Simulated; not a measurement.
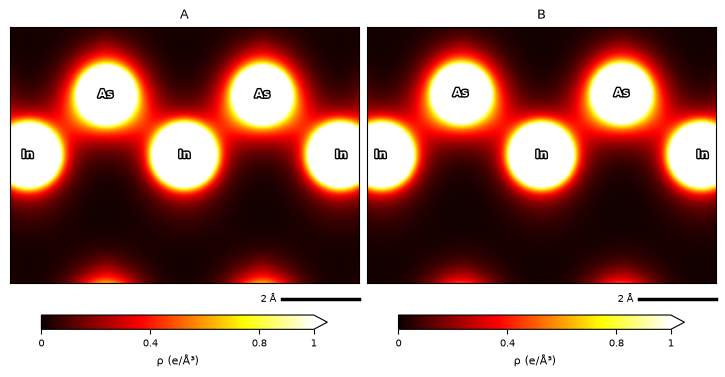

InGaAs$_{2}$. The valence charge density (pseudo) of two cells that differ in size, on the (010) plane of each (indices in the axes of the calculation cell), at one length scale and on one colour scale; one has 24.6 and the other 26.6 Å³ an atom.

The calculation used an electronic-structure code, DFT PBE, scalar-relativistic, plane waves, PAW.

In a PAW calculation such maps are meaningful between the atoms, not at the nuclei.

The larger cell:

```
In Ga As
1.0
     4.20908    0.00000    0.00000
     0.00000    4.20908    0.00000
     0.00000    0.00000    5.99974
In Ga As
1 1 2
Cartesian
  0.0000 0.0000 2.9999
  2.1045 2.1045 0.0000
  2.1045 0.0000 4.6154
  0.0000 2.1045 1.3843
```

The smaller cell: a = 4.099 Å, b = 4.099 Å, c = 5.851 Å, α = 90.00°, β = 90.00°, γ = 90.00°.

### Which is the denser cell? Describe the effect of the change.

Panel A is the smaller cell, by 7 % in volume. From the larger cell to the smaller, In–As goes from 2.65 to 2.59 Å, and the density at its midpoint from 0.4 to 0.44 e/Å³; the pressure goes from 0.0 to 5.0 GPa.

Of two timed runs behind this (inputs of 4 atoms), the shorter needed 80 s of wall time and the longer 3.2 min, on one thread of Arm Neoverse V1 or Intel Xeon 6975P-C (Granite Rapids). Among them: PBE cell relaxation, 80 s. The hosts were shared, and the program was a development build.
